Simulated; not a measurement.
A series of calculations on Zn₁₆PS₁₅

**1. Relaxation**

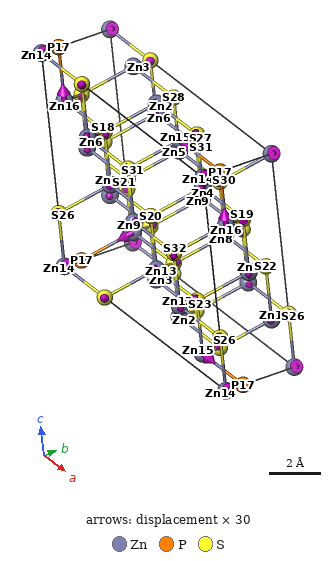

A relaxation of a defect cell of composition Zn$_{16}$PS$_{15}$. The starting structure is drawn; purple arrows show the displacements, 30 times their true length.

A ball-and-stick model of the cell of the calculation, seen slightly off an axis.

Case: P on a S site (d), charge +0, atoms relaxed at the host's cell.

Method: DFT PBE, scalar-relativistic, plane waves, PAW.

Input file:
```yaml
crystal:
  lattice:
    - [-5.4423087469, -5.4423087469, 5.4423087469]
    - [5.4423087469, 5.4423087469, 5.4423087469]
    - [-5.4423087469, 5.4423087469, -5.4423087469]
  atoms:
    - { symbol: Zn, position: [0.25, 0.5, 0.25], spin: 0.2 }
    - { symbol: Zn, position: [0.5, 0.5, 0.0] }
    - { symbol: Zn, position: [0.25, 0.75, 0.0] }
    - { symbol: Zn, position: [0.75, 0.5, 0.75] }
    - { symbol: Zn, position: [0.5, 0.75, 0.75] }
    - { symbol: Zn, position: [0.25, 0.0, 0.75] }
    - { symbol: Zn, position: [0.0, 0.5, 0.5] }
    - { symbol: Zn, position: [0.75, 0.75, 0.5] }
    - { symbol: Zn, position: [0.5, 0.0, 0.5] }
    - { symbol: Zn, position: [0.25, 0.25, 0.5] }
    - { symbol: Zn, position: [0.0, 0.75, 0.25] }
    - { symbol: Zn, position: [0.75, 0.0, 0.25] }
    - { symbol: Zn, position: [0.5, 0.25, 0.25] }
    - { symbol: Zn, position: [0.0, 0.0, 0.0], spin: 0.2 }
    - { symbol: Zn, position: [0.75, 0.25, 0.0], spin: 0.2 }
    - { symbol: Zn, position: [0.0, 0.25, 0.75], spin: 0.2 }
    - { symbol: P, position: [0.0, 0.25, 0.0], spin: 0.2 }
    - { symbol: S, position: [0.25, 0.25, 0.75] }
    - { symbol: S, position: [0.0, 0.5, 0.75] }
    - { symbol: S, position: [0.5, 0.25, 0.5] }
    - { symbol: S, position: [0.25, 0.5, 0.5] }
    - { symbol: S, position: [0.0, 0.75, 0.5] }
    - { symbol: S, position: [0.75, 0.25, 0.25] }
    - { symbol: S, position: [0.5, 0.5, 0.25] }
    - { symbol: S, position: [0.25, 0.75, 0.25] }
    - { symbol: S, position: [0.0, 0.0, 0.25] }
    - { symbol: S, position: [0.75, 0.5, 0.0] }
    - { symbol: S, position: [0.5, 0.75, 0.0] }
    - { symbol: S, position: [0.25, 0.0, 0.0] }
    - { symbol: S, position: [0.75, 0.75, 0.75] }
    - { symbol: S, position: [0.5, 0.0, 0.75] }
    - { symbol: S, position: [0.75, 0.0, 0.5] }
  host:
    lattice:
      - [0.0, 2.7211543734, 2.7211543734]
      - [2.7211543734, 0.0, 2.7211543734]
      - [2.7211543734, 2.7211543734, 0.0]
    atoms:
      - { symbol: Zn, position: [0.0, 0.0, 0.0] }
      - { symbol: S, position: [0.25, 0.25, 0.25] }
basis:
  ecutwfc: 420
  xc_grid: 2
kpoints:
  mp_grid: { grid: [2, 2, 2], shift: [0.5, 0.5, 0.5] }
hamiltonian:
  xc: pbe
scf:
  occupations: { method: gaussian, width: 0.01 }
output:
  forces: true
  stress: false
  eigenvalues: true
  populations: true
  charged_corrections:
    defect_position: [0.0, 0.25, 0.0]
    epsilon: [[9.3732, 0.0, 0.0], [0.0, 9.3732, 0.0], [0.0, 0.0, 9.3732]]
  write_density: true
  write_potential: true
  elf: true
  volumetric_format: npy
magnetization:
  spin_polarized: true
relax:
  adjacent_minimum: "off"
  f_tol: 0.025
  max_steps: 45
```

Launched with:
```bash
dft run input.yaml --threads 4 --pin off --max-ram 6144MiB --backend cpu --events-out ev --progress --plain --runs-dir out
```

Question: Which element moves most?

Answer: Zinc: up to 0.025 Å, against 0.011 Å for sulfur.

Question: Describe the change and its energy.

Answer: The energy falls by 19.3 meV per cell of the calculation in 2 geometry steps. The largest force component goes from 0.13 to 0.0086 eV/Å. The largest moves, 0.025 Å, are those of Zn1, Zn14, Zn15 and Zn16. Zn16 goes along +c. By element the largest moves are Zn 0.025 Å, S 0.011 Å. P stays in place. The cell stays as it was. Near-neighbour distances that change, for instance: Zn14–P17 2.357 → 2.331 Å, Zn14–S26 2.357 → 2.372 Å.

**2. Relaxation**

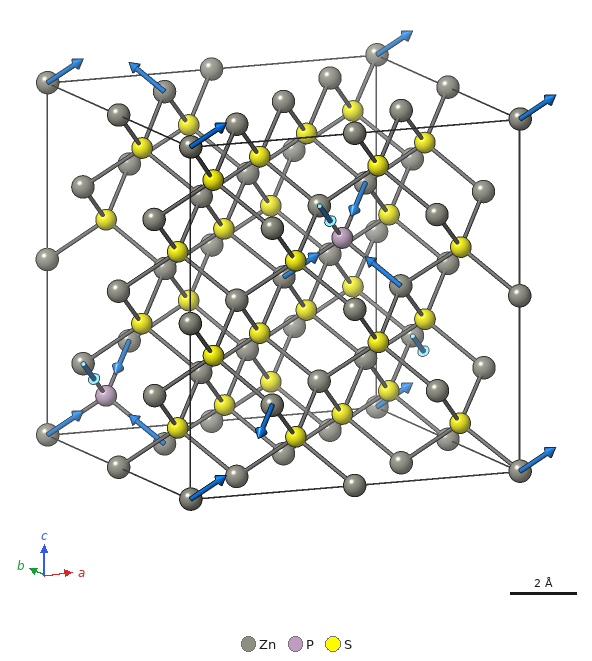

This is a relaxation of a defect cell of composition Zn₁₆PS₁₅ (cell charge −1). The starting structure is drawn; blue arrows show the displacements, 30 times their true length.

Style: ball-and-stick. Shown: the conventional cell (2 times the calculation's cell), slightly off an axis. Lengths and directions refer to the drawn axes.

Case: P on a S site (d), charge -1, atoms relaxed at the host's cell.

Method: DFT PBE, scalar-relativistic, plane waves, PAW. (plane-wave cutoff 420 eV; k-point mesh 2 × 2 × 2; occupations gaussian; smearing width 0.01 eV; mesh shifted by (0.5, 0.5, 0.5); no spin polarisation; atoms relaxed in a fixed cell; force threshold 0.025 eV/Å; at most 45 steps)

Q: Which element moves most?

A: Zinc: up to 0.048 Å, against 0.008 Å for sulfur.

Q: What happened in the run?

A: After 2 accepted moves (3 points after the start) the energy has fallen by 58.3 meV per cell of the calculation. Largest force component: 0.3 eV/Å at the start, 0.01 eV/Å at the end. 1 step only repeated the SCF at the same geometry. The largest moves, 0.048 Å, are those of Zn atoms. By element the largest moves are Zn 0.048 Å, S 0.008 Å. P stays in place. The cell stays as it was. Near-neighbour distances that change, for instance: P–Zn 2.331 → 2.283 Å, S–Zn 2.372 → 2.392 Å, S–Zn 2.356 → 2.360 Å. Cost: 45 s on 4 threads of Arm Neoverse V2, with other jobs on the host, peak memory 1.4 GiB.

Limits of the set-up: the cell is charged, on a uniform background, and energies carry no finite-size correction.

**3. Defect**

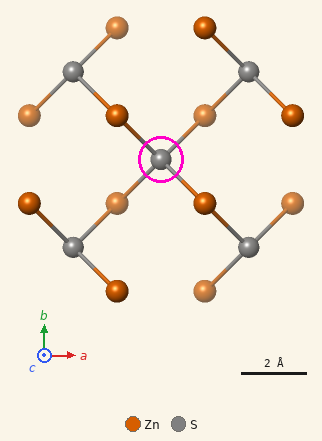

Perfect ZnS. Style: ball-and-stick. Shown: the atoms within 5.4 Å of one point, in a slice 4.2 Å thick across the line of sight, along the c axis.

The calculation used DFT PBE, scalar-relativistic, plane waves, PAW. Set-up: plane-wave cutoff 420 eV; k-point mesh 2 × 2 × 2; occupations gaussian; smearing width 0.01 eV; mesh shifted by (0.5, 0.5, 0.5); no spin polarisation. The cell is small and the k-mesh coarse, so the numbers are rough. A uniform background neutralises the charged cell. The axes drawn are those of the host's conventional cell.

A sulfur atom is replaced by phosphorus at the ringed place, in charge state +1. The supercell has 32 sites, and the atoms are relaxed at the host's cell.

How do the neighbours respond?

In the host the S atom has 4 Zn at 2.36 Å; the P atom ends with 4 Zn at 2.37 Å. Of the host's atoms, a zinc atom moves furthest from its site, by 0.01 Å.

The relaxed defect, seen from the same direction:

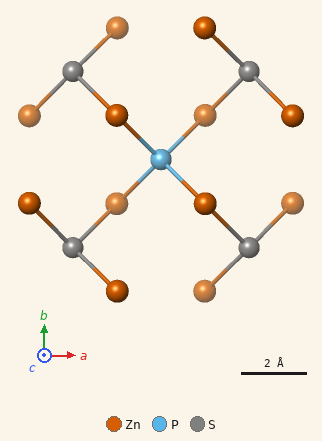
